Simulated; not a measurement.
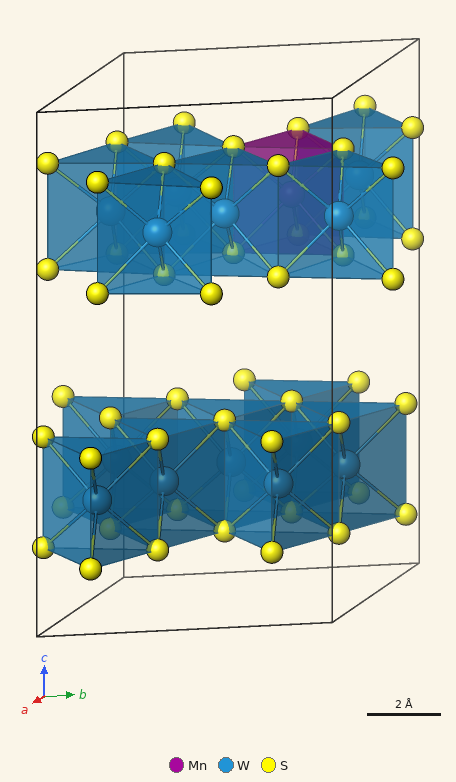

Fig. 1: The input geometry (polyhedral view of the cell of the calculation, seen slightly off an axis; polyhedra are completed across the faces of the cell). An atom can appear more than once, as a periodic image.

# Geometry relaxation, with input and output: MnW13S28 (part 1 of 3)

System: MnW13S28 (defect cell, 42 atoms in the cell).
Method: DFT PBE, scalar-relativistic, plane waves, PAW, spin-polarised.

The structure derives from a Materials Project entry. It belongs to a series of runs on one base structure; here: Mn on a W site (c), charge +0, atoms relaxed at the host's cell, started again with a moment of 3 μB.

## What the program printed
```
Engine: dft, x86_64-unknown-linux-gnu
Pseudopotentials: kind: paw
Pseudopotential: Mn, paw, valence charge 15, recommended cutoff 420 eV (normal), Mn.paw
Pseudopotential: W, paw, valence charge 14, recommended cutoff 420 eV (normal), W.paw
Pseudopotential: S, paw, valence charge 6, recommended cutoff 420 eV (normal), S.paw
Functional definition: PBE
  parameter kappa = 0.804
  parameter beta = 0.06672455060314922
  exchange = pbe_x(kappa = kappa, mu = beta*pi^2/3)
  correlation = pbe_c(beta = beta)
Crystal: 42 atoms, lattice volume = 916.120 Å³
Basis set: ecut = 420 eV, 17959 PW (Γ), exchange–correlation on 120×120×200 points (8 copies of the dense FFT grid, shifted against one another)
Bands: 226, of which v1, the nominal top of the filled ones, is band 183 counted from 1 (182 counted from 0)
Symmetry: 6 space group operations
Space group: P-6 (ITA 174), of the structure as read, at distance tolerance 9.7e-5 Å
Magnetic group: BNS 174.133 (UNI 1363), of the structure as read, at distance tolerance 9.7e-5 Å
k-points: 4 of 8
Non-local potential: Mn, projectors of the file, l = 0: 3, l = 1: 2, l = 2: 3, l = 3: 1
Non-local potential: W, projectors of the file, l = 0: 3, l = 1: 2, l = 2: 2, l = 3: 1
Non-local potential: S, projectors of the file, l = 0: 2, l = 1: 2, l = 2: 2
PAW form: soft (Blöchl's): semilocal exchange-correlation on the pseudo side does not see the compensation charge
PAW one-centre angular grid: Mn, 590 points (default); XC on 64 Gauss nodes
PAW one-centre angular grid: W, 590 points (default); XC on 64 Gauss nodes
PAW one-centre angular grid: S, 110 points (default); XC on 64 Gauss nodes
Starting moments: Σ|m| = 3 μB on 1 of 42 sites
Initial wavefunctions: pseudopotential atomic-orbital guess
Functional: x = pbe(κ = 0.804, μ = 0.2195149727645171), c = pbe(β = 0.06672455060314922)
SCF iter   1: F=—  HF=-164201.561185 eV  |F-HF|=—  |Δ(HF+E_count)|=         —  Δρ=4.82e-2 (↑4.82e-2 ↓3.88e-2)  dr2=2.30e2  dr2_m=4.49e-1  M=4.272 μB ∫|m|=4.275 μB  β_m=0.30  ethr=3.10e-3  ⟨swp⟩=7.8  Hψ=8240  notcnv=0  defer=4
Mixer restart at iter 1: flushing history
preconditioner: auto → none  [metal: Δε(μ)=0.000 eV  Ē_g=8.498 eV  σ=0.010 eV  W_gap=0.02  n_scr=208 (ndim 8)  ℏωp=19.5 eV  f_vac=0.167  D(μ)=128.32/eV (n_scr^D=1978)  sad-step TF]
SCF iter   2: F=—  HF=-164198.113628 eV  |F-HF|=—  |Δ(HF+E_count)|=    3.45e0  Δρ=1.85e-2 (↑1.85e-2 ↓1.78e-2)  dr2=7.43e1  dr2_m=7.22e-2  M=4.131 μB ∫|m|=4.147 μB  β_m=0.37  ethr=3.10e-3  ⟨swp⟩=3.5  Hψ=4173  notcnv=0  defer=288
preconditioner: auto → Resta (q_TF=auto, 2.340 Å⁻¹)  ε∞=6.5  [insulator: Δε(μ)=0.018 eV  Ē_g=8.319 eV  σ=0.010 eV  W_gap=0.79  n_scr=208 (ndim 8)  ℏωp=19.5 eV  f_vac=0.166  D(μ)=99.36/eV (n_scr^D=1298)  ε∞_Penn≈6.5]
spin=Collinear: Resta preconditioning applied to the charge; magnetization (m = ρ↑ − ρ↓) channel mixes plain (no charge-response kernel on spin).
SCF iter   3: F=—  HF=-164193.206530 eV  |F-HF|=—  |Δ(HF+E_count)|=    4.91e0  Δρ=1.50e-2 (↑1.50e-2 ↓1.23e-2)  dr2=7.64e0  dr2_m=8.01e-1  M=1.000 μB ∫|m|=3.442 μB  β_m=0.44  ethr=3.10e-3  ⟨swp⟩=3.0  Hψ=2878  notcnv=0  defer=288
SCF iter   4: F=—  HF=-164192.292632 eV  |F-HF|=—  |Δ(HF+E_count)|=   9.14e-1  Δρ=1.07e-2 (↑1.07e-2 ↓7.49e-3)  dr2=2.15e0  dr2_m=4.16e-1  M=1.000 μB ∫|m|=3.242 μB  β_m=0.71  ethr=2.09e-3  ⟨swp⟩=2.6  Hψ=2142  notcnv=0  defer=298
SCF iter   5: F=—  HF=-164192.317623 eV  |F-HF|=—  |Δ(HF+E_count)|=   2.50e-2  Δρ=4.85e-3 (↑4.85e-3 ↓2.35e-3)  dr2=5.55e-1  dr2_m=5.64e-2  M=1.000 μB ∫|m|=2.734 μB  β_m=0.71  ethr=5.88e-4  ⟨swp⟩=2.6  Hψ=3218  notcnv=0  defer=302
SCF iter   6: F=—  HF=-164192.335240 eV  |F-HF|=—  |Δ(HF+E_count)|=   1.76e-2  Δρ=2.71e-3 (↑2.71e-3 ↓9.77e-4)  dr2=1.58e-1  dr2_m=2.15e-2  M=1.000 μB ∫|m|=2.487 μB  β_m=0.84  ethr=1.52e-4  ⟨swp⟩=2.6  Hψ=2643  notcnv=0  defer=302
SCF iter   7: F=—  HF=-164192.365277 eV  |F-HF|=—  |Δ(HF+E_count)|=         —  Δρ=3.31e-3 (↑1.64e-3 ↓3.31e-3)  dr2=1.21e-1  dr2_m=4.45e-2  M=1.000 μB ∫|m|=1.953 μB  β_m=0.84  ethr=4.33e-5  ⟨swp⟩=4.0  Hψ=3503  notcnv=0  defer=305
SCF iter   8: F=—  HF=-164192.370851 eV  |F-HF|=—  |Δ(HF+E_count)|=   5.57e-3  Δρ=2.20e-3 (↑1.57e-3 ↓2.20e-3)  dr2=1.77e-1  dr2_m=1.46e-3  M=1.000 μB ∫|m|=1.742 μB  β_m=0.90  ethr=3.33e-5  ⟨swp⟩=2.8  Hψ=2952  notcnv=0  defer=305
SCF iter   9: F=—  HF=-164192.381476 eV  |F-HF|=—  |Δ(HF+E_count)|=   1.06e-2  Δρ=1.26e-3 (↑1.26e-3 ↓1.01e-3)  dr2=6.14e-2  dr2_m=6.38e-3  M=1.000 μB ∫|m|=1.711 μB  β_m=0.79  ethr=3.33e-5  ⟨swp⟩=3.6  Hψ=3493  notcnv=0  defer=307
SCF iter  10: F=—  HF=-164192.373679 eV  |F-HF|=—  |Δ(HF+E_count)|=   7.80e-3  Δρ=7.73e-4 (↑7.73e-4 ↓2.22e-4)  dr2=1.00e-2  dr2_m=9.11e-4  M=1.000 μB ∫|m|=1.644 μB  β_m=0.86  ethr=1.68e-5  ⟨swp⟩=2.9  Hψ=2266  notcnv=0  defer=307
SCF iter  11: F=—  HF=-164192.373700 eV  |F-HF|=—  |Δ(HF+E_count)|=   2.03e-5  Δρ=1.71e-4 (↑1.71e-4 ↓1.24e-4)  dr2=1.66e-3  dr2_m=2.16e-5  M=1.000 μB ∫|m|=1.624 μB  β_m=0.85  ethr=2.74e-6  ⟨swp⟩=2.6  Hψ=3370  notcnv=0  defer=307
SCF iter  12: F=—  HF=-164192.373548 eV  |F-HF|=—  |Δ(HF+E_count)|=   1.52e-4  Δρ=6.02e-5 (↑6.02e-5 ↓5.49e-5)  dr2=3.99e-4  dr2_m=5.07e-7  M=1.000 μB ∫|m|=1.624 μB  β_m=0.86  ethr=4.56e-7  ⟨swp⟩=2.0  Hψ=3252  notcnv=0  defer=307
SCF iter  13: F=—  HF=-164192.373533 eV  |F-HF|=—  |Δ(HF+E_count)|=   1.53e-5  Δρ=4.05e-5 (↑3.58e-5 ↓4.05e-5)  dr2=2.11e-4  dr2_m=4.19e-7  M=1.000 μB ∫|m|=1.625 μB  β_m=0.84  ethr=1.09e-7  ⟨swp⟩=2.0  Hψ=2516  notcnv=0  defer=307
SCF iter  14: F=—  HF=-164192.373523 eV  |F-HF|=—  |Δ(HF+E_count)|=   9.73e-6  Δρ=4.69e-5 (↑4.69e-5 ↓4.16e-5)  dr2=1.35e-4  dr2_m=1.93e-7  M=1.000 μB ∫|m|=1.625 μB  β_m=0.72  ethr=5.78e-8  ⟨swp⟩=2.0  Hψ=2288  notcnv=0  defer=307
SCF iter  15: F=—  HF=-164192.373504 eV  |F-HF|=—  |Δ(HF+E_count)|=   1.92e-5  Δρ=1.16e-5 (↑9.45e-6 ↓1.16e-5)  dr2=1.54e-5  dr2_m=3.79e-7  M=1.000 μB ∫|m|=1.624 μB  β_m=0.78  ethr=3.70e-8  ⟨swp⟩=2.0  Hψ=3190  notcnv=0  defer=307
SCF iter  16: F=—  HF=-164192.373501 eV  |F-HF|=—  |Δ(HF+E_count)|=   2.58e-6  Δρ=1.44e-5 (↑1.12e-5 ↓1.44e-5)  dr2=1.05e-5  dr2_m=3.66e-8  M=1.000 μB ∫|m|=1.624 μB  β_m=0.86  ethr=4.22e-9  ⟨swp⟩=2.0  Hψ=3270  notcnv=0  defer=307
SCF iter  17: F=-164192.373491 eV  HF=-164192.373501 eV  |F-HF|=1.04e-5  |Δ(HF+E_count)|=   2.73e-7  Δρ=1.38e-5 (↑1.38e-5 ↓1.27e-5)  dr2=1.12e-5  dr2_m=6.32e-9  M=1.000 μB ∫|m|=1.624 μB  ethr=2.88e-9  ⟨swp⟩=17.4  Hψ=17726  notcnv=0
SCF 1 converged in 17 iterations: F = -164192.373491 eV  dr2 = 1.12e-5
  greatest PAW one-centre occupation: 1.000 electrons in one spin orbital (limit 2), on the Mn atom at site 0 (counted from 0), in its partial waves of l = 0
relax step   1: F+E_penalty+E_count = -164192.37349072 eV  Δ(F+E_penalty+E_count) = +0.000e0 eV  max|allowed force component| = 1.280e-2 eV/Å  Δτ_max = 0.0000 Å  (17 SCF iters, dr2 threshold 1.56e-5 eV, accepted)
Initial density: handed on by an earlier stage of this run
Starting moments: Σ|m| = 3 μB on 1 of 42 sites; this step starts from the density that it was given
Initial wavefunctions: those handed on with the density
iter 1 solved again at ethr=1.21e-9 eV; its pass at ethr=3.10e-3 eV (dr2=4.43e-6 eV) is discarded
SCF iter   1: F=—  HF=-164192.373501 eV  |F-HF|=—  |Δ(HF+E_count)|=         —  Δρ=7.92e-6 (↑7.92e-6 ↓6.16e-6)  dr2=4.42e-6  dr2_m=1.03e-7  M=1.000 μB ∫|m|=1.625 μB  β_m=0.65  ethr=1.21e-9  ⟨swp⟩=1.0  Hψ=4224  notcnv=0
preconditioner: auto → none  [metal: Δε(μ)=0.002 eV  Ē_g=8.141 eV  σ=0.010 eV  W_gap=0.12  n_scr=148 (ndim 8)  ℏωp=19.5 eV  f_vac=0.189  D(μ)=27.90/eV (n_scr^D=208)]
SCF iter   2: F=—  HF=-164192.373506 eV  |F-HF|=—  |Δ(HF+E_count)|=   5.00e-6  Δρ=1.77e-5 (↑1.77e-5 ↓1.77e-5)  dr2=4.40e-5  dr2_m=5.79e-9  M=1.000 μB ∫|m|=1.624 μB  β_m=0.30  ethr=1.21e-9  ⟨swp⟩=3.0  Hψ=3676  notcnv=0
SCF iter   3: F=—  HF=-164192.373500 eV  |F-HF|=—  |Δ(HF+E_count)|=   5.67e-6  Δρ=3.05e-6 (↑3.05e-6 ↓2.84e-6)  dr2=6.30e-7  dr2_m=3.47e-8  M=1.000 μB ∫|m|=1.625 μB  β_m=0.32  ethr=1.21e-9  ⟨swp⟩=2.8  Hψ=3098  notcnv=0
SCF iter   4: F=—  HF=-164192.373500 eV  |F-HF|=—  |Δ(HF+E_count)|=   1.81e-8  Δρ=2.50e-6 (↑2.50e-6 ↓2.08e-6)  dr2=4.08e-7  dr2_m=2.03e-8  M=1.000 μB ∫|m|=1.625 μB  β_m=0.28  ethr=1.73e-10  ⟨swp⟩=2.0  Hψ=2581  notcnv=0
SCF iter   5: F=—  HF=-164192.373500 eV  |F-HF|=—  |Δ(HF+E_count)|=   2.61e-8  Δρ=1.19e-6 (↑1.19e-6 ↓9.57e-7)  dr2=2.89e-8  dr2_m=6.47e-9  M=1.000 μB ∫|m|=1.625 μB  β_m=0.31  ethr=1.12e-10  ⟨swp⟩=2.0  Hψ=2511  notcnv=0
SCF iter   6: F=—  HF=-164192.373500 eV  |F-HF|=—  |Δ(HF+E_count)|=   1.04e-8  Δρ=7.16e-7 (↑7.16e-7 ↓7.14e-7)  dr2=2.89e-8  dr2_m=2.39e-9  M=1.000 μB ∫|m|=1.625 μB  β_m=0.29  ethr=7.91e-12  ⟨swp⟩=2.0  Hψ=2941  notcnv=0
SCF iter   7: F=—  HF=-164192.373500 eV  |F-HF|=—  |Δ(HF+E_count)|=  2.04e-10  Δρ=4.55e-7 (↑4.55e-7 ↓4.32e-7)  dr2=1.02e-8  dr2_m=9.97e-10  M=1.000 μB ∫|m|=1.625 μB  β_m=0.27  ethr=7.91e-12  ⟨swp⟩=2.0  Hψ=2545  notcnv=0
SCF iter   8: F=—  HF=-164192.373500 eV  |F-HF|=—  |Δ(HF+E_count)|=  4.37e-10  Δρ=3.23e-7 (↑3.23e-7 ↓2.04e-7)  dr2=1.03e-9  dr2_m=5.15e-10  M=1.000 μB ∫|m|=1.625 μB  β_m=0.34  ethr=2.80e-12  ⟨swp⟩=2.0  Hψ=2186  notcnv=0
SCF iter   9: F=-164192.373500 eV  HF=-164192.373500 eV  |F-HF|=5.48e-8  |Δ(HF+E_count)|=   4.54e-9  Δρ=1.13e-6 (↑9.70e-7 ↓1.13e-6)  dr2=5.83e-8  dr2_m=9.82e-11  M=1.000 μB ∫|m|=1.625 μB  ethr=1.00e-12  ⟨swp⟩=6.5  Hψ=10545  notcnv=0
SCF 2 converged in 9 iterations: F = -164192.373500 eV  dr2 = 5.83e-8
relax step   2: F+E_penalty+E_count = -164192.37350002 eV  Δ(F+E_penalty+E_count) = -9.298e-6 eV  max|allowed force component| = 1.291e-2 eV/Å  Δτ_max = 0.0000 Å  (9 SCF iters, accepted)
```

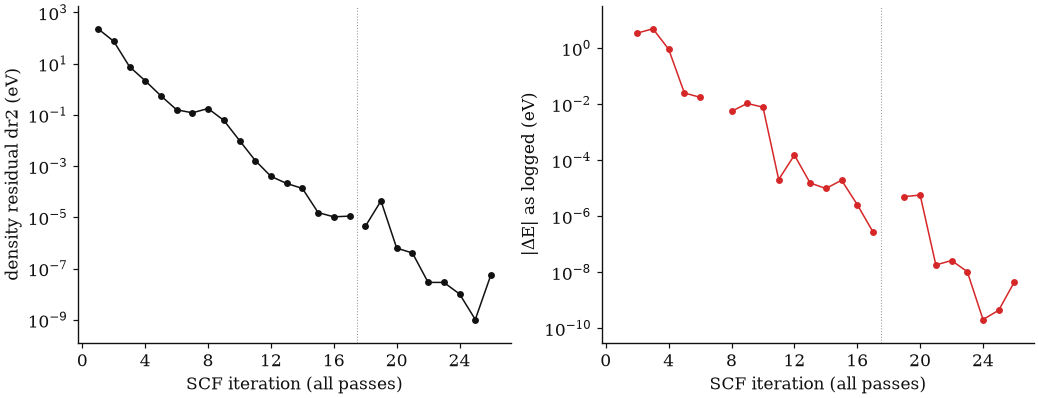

Fig. 2: Convergence of the self-consistent field: density residual dr2 and size of the energy change against the SCF iteration. The dotted lines part the SCF passes of the relaxation: geometry steps, rejected trials and re-solves on a re-selected basis. The passes take 17 and 9 iterations.

```
SCF converged after 9 iterations
Magnetization: 1.0000 μB (183.0000 up, 182.0000 down)
Absolute magnetization: 1.6298 μB (∫|ρ↑−ρ↓|, with the PAW one-centre terms)
Spin contamination: 0.1573 ħ² per cell (⟨S²⟩ above its minimum at these occupations)
Per-site moments (μB) at R_I (Å): [(1.1189548655263053, 0.9571612858811281), (-0.003226627406974187, 0.9970109804158316), (-0.0032266274069739525, 0.9970109804158314), (0.0021145626441543513, 0.9964362355244655), (0.0021145626441545847, 0.9964362355244657), (0.002114562644154532, 0.9964362355244657), (-0.003226627406974041, 0.9970109804158314), (-6.361463371287132e-6, 0.9981776626787011), (-6.361463371377695e-6, 0.9981776626787008), (-2.205193342504453e-6, 0.9982049535213182), (-2.2051933425286776e-6, 0.9982049535213185), (6.558284080553107e-5, 0.9982132001441661), (-6.361463371382932e-6, 0.9981776626787008), (-2.205193342378193e-6, 0.9982049535213172), (6.800976953438515e-5, 0.9981776626787008), (-3.332483408597585e-5, 0.9982134153229085), (-3.332483408589429e-5, 0.998213415322908), (-7.887008783928442e-6, 0.9982049535213185), (-7.88700878387633e-6, 0.9982049535213182), (-7.887008783923642e-6, 0.9982049535213172), (-3.332483408590248e-5, 0.9982134153229077), (-0.013584939621531726, 0.9571612858811298), (-0.01358493962153174, 0.95716128588113), (-0.0025009272145355287, 0.9964362355244671), (-0.0025009272145355057, 0.996436235524467), (-0.0044748738057925185, 0.9982404732477684), (-0.013584939621531875, 0.9571612858811296), (-0.0025009272145355087, 0.996436235524467), (6.800976953431295e-5, 0.9981776626787009), (-3.332483408580358e-5, 0.9982134153229082), (-3.332483408590082e-5, 0.9982134153229076), (-7.887008784004602e-6, 0.9982049535213188), (-7.887008783879619e-6, 0.9982049535213185), (-7.887008783891582e-6, 0.9982049535213177), (-3.332483408583499e-5, 0.9982134153229074), (-0.013584939621531705, 0.9571612858811284), (-0.013584939621531808, 0.9571612858811285), (-0.002500927214535625, 0.9964362355244657), (-0.0025009272145355725, 0.9964362355244655), (-0.004474873805792659, 0.9982404732477684), (-0.013584939621531721, 0.9571612858811281), (-0.0025009272145355608, 0.9964362355244657)]
Free energy (F): -164192.373500 eV
Harris-Foulkes:  -164192.373500 eV  (|F-HF|=5.48e-8)
Internal energy: -164192.372105 eV  (E = F + TS)
E sigma→0 (E₀):  -164192.372802 eV
Entropy (-TS):   -0.001395 eV (-0.033 meV/atom)
Fermi energy:    8.848491 eV
--- Per-component energies (eV) ---
  E_band       = -3853.447457
  E_kinetic    = 9163.913817
  E_local      = -40023.792548  (includes V_loc(G=0)·N_el)
  E_nonlocal   = 1040.137245
  E_hartree    = 16866.770391
  E_xc         = -6308.898018
  E_vxc        = -5706.178950  (∫ρ·V_xc dr)
  E_paw        = -129418.469594  (= ΣΔE_a)
  E_vpaw       = -2061.049979  (= ΣTr[D̂ρ^β])
  E_aug_tail   = -0.000784  (compensation charges beyond the density's cutoff)
  E_ewald      = -15512.032614
  E_smearing   = -0.001395  (= −TS)
  E_closure    = 0.000000  (closes the sum)
  Σ components = -164192.373500   (vs F -164192.373500, Δ=0.00e0)
--- Forces (eV/Å), atoms counted from 1 ---
  atom   1  Mn    -0.00000000    -0.00000000    -0.00000000
  atom   2  W     -0.00303599     0.01245441     0.00000000
  atom   3  W     -0.00926784    -0.00885645     0.00000000
  atom   4  W      0.01291087     0.00307784    -0.00000000
  atom   5  W     -0.00378995    -0.01272006     0.00000000
  atom   6  W     -0.00912092     0.00964222     0.00000000
  atom   7  W      0.01230383    -0.00359796     0.00000000
  atom   8  W      0.00008842     0.00009149    -0.00000000
  atom   9  W     -0.00012344     0.00003083    -0.00000000
  atom  10  W     -0.00003392    -0.00009916    -0.00000000
  atom  11  W      0.00010284     0.00002021    -0.00000000
  atom  12  W     -0.00000000    -0.00000000    -0.00000000
  atom  13  W      0.00003502    -0.00012232    -0.00000000
  atom  14  W     -0.00006892     0.00007896    -0.00000000
  atom  15  S     -0.00000000     0.00000000     0.00003119
  atom  16  S     -0.00007542     0.00000826    -0.00002021
  atom  17  S      0.00003056    -0.00006945    -0.00002021
  atom  18  S      0.00005086    -0.00006952     0.00006942
  atom  19  S     -0.00008564    -0.00000929     0.00006942
  atom  20  S      0.00003477     0.00007881     0.00006942
  atom  21  S      0.00004487     0.00006119    -0.00002021
  atom  22  S     -0.00085450     0.00459987    -0.00371953
  atom  23  S     -0.00355636    -0.00303996    -0.00371953
  atom  24  S      0.00056828    -0.00422644     0.00305474
  atom  25  S      0.00337607     0.00260537     0.00305474
  atom  26  S      0.00000000     0.00000000     0.00357235
  atom  27  S      0.00441086    -0.00155992    -0.00371953
  atom  28  S     -0.00394435     0.00162108     0.00305474
  atom  29  S     -0.00000000     0.00000000    -0.00003119
  atom  30  S     -0.00007542     0.00000826     0.00002021
  atom  31  S      0.00003056    -0.00006945     0.00002021
  atom  32  S      0.00005086    -0.00006952    -0.00006942
  atom  33  S     -0.00008564    -0.00000929    -0.00006942
  atom  34  S      0.00003477     0.00007881    -0.00006942
  atom  35  S      0.00004487     0.00006119     0.00002021
  atom  36  S     -0.00085450     0.00459987     0.00371953
  atom  37  S     -0.00355636    -0.00303996     0.00371953
  atom  38  S      0.00056828    -0.00422644    -0.00305474
  atom  39  S      0.00337607     0.00260537    -0.00305474
  atom  40  S      0.00000000    -0.00000000    -0.00357235
  atom  41  S      0.00441086    -0.00155992     0.00371953
  atom  42  S     -0.00394435     0.00162108    -0.00305474
  max |Σ_I F_I| component: 1.28e-16 eV/Å
--- Band table (eV; the first three rows and the last of 8) ---
```

A run of the PBE relaxation behind this (42 atoms in its input) took 2.5 min of wall time on 4 threads of Arm Neoverse V1, with a peak memory of 4.2 GiB. The command was `dft run input.yaml --threads 4 --pin off --max-ram 6144MiB --backend cpu --events-out ev --progress --plain --runs-dir out`. The machine was shared, so the time is rough. The program was a development build.
